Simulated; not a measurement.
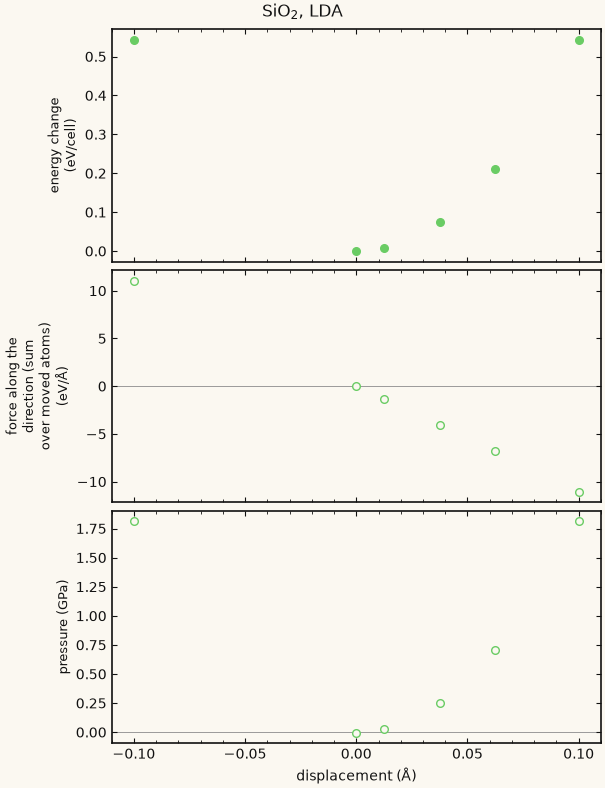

The figure shows the energy change, force along the direction (sum over moved atoms) and pressure against displacement for SiO₂, space group P6_422 (No. 181).

Starting cell:
```yaml
crystal:
  lattice:
    - [5.03870, 0.00000, 0.00000]
    - [-2.51935, 4.36364, 0.00000]
    - [0.00000, 0.00000, 5.52485]
  atoms:
    - { symbol: Si, position: [0.00000, 0.50000, 0.33333] }
    - { symbol: Si, position: [0.50000, 0.50000, 0.66667] }
    - { symbol: Si, position: [0.50000, 0.00000, 0.00000] }
    - { symbol: O, position: [0.58439, 0.79220, 0.83333] }
    - { symbol: O, position: [0.79220, 0.58439, 0.50000] }
    - { symbol: O, position: [0.79220, 0.20780, 0.16667] }
    - { symbol: O, position: [0.41561, 0.20780, 0.83333] }
    - { symbol: O, position: [0.20780, 0.41561, 0.50000] }
    - { symbol: O, position: [0.20780, 0.79220, 0.16667] }
```

Computed with an electronic-structure code: all atoms of one element of a crystal moved along a line, all else fixed, by plane-wave density functional theory with PAW datasets, free energies less that of the undisturbed cell, pressure positive in compression; scalar-relativistic. Level: LDA, no spin polarisation.

```csv
setting,value
wave cutoff,420 eV
k mesh,6×6×4
occupations,Gaussian
smearing width,0.05 eV
k shift,"(0, 0, 0) (mesh steps)"
start,relaxed
moved element,Si
direction,"(-0.8073, 0, 0.5901) (Cartesian unit vector)"
```

The points at displacement −0.075, −0.025, 0.05 and 0.1 follow from computed ones by symmetry.

The points at displacement −0.0750 Å, −0.0500 Å, −0.0250 Å, 0.0250 Å, 0.0500 Å, 0.0750 Å and 0.0875 Å are left out of the plot. What values does the calculation give there?

| displacement (Å) | energy change (eV/cell) | force along the direction (sum over moved atoms) (eV/Å) | pressure (GPa) |
| --- | --- | --- | --- |
| −0.0750 | 0.3030 | 8.2 | 1.014 |
| −0.0500 | 0.1339 | 5.4 | 0.447 |
| −0.0250 | 0.0333 | 2.7 | 0.109 |
| 0.0250 | 0.0333 | −2.7 | 0.109 |
| 0.0500 | 0.1339 | −5.4 | 0.447 |
| 0.0750 | 0.3030 | −8.2 | 1.014 |
| 0.0875 | 0.4140 | −9.6 | 1.384 |

Run times: 9 of the runs behind this (LDA single point; inputs of 9 atoms) took 7.9 to 21 s of wall time each (median 9.6 s), on 2 threads of AMD EPYC (Zen 3) or virtual AMD Turin (Zen 5). Launch command: `dft run input.yaml --threads 2 --pin off --max-ram 5120MiB --backend cpu --events-out ev --progress --plain --runs-dir out`. The hosts were shared with other jobs. The program was a development build.
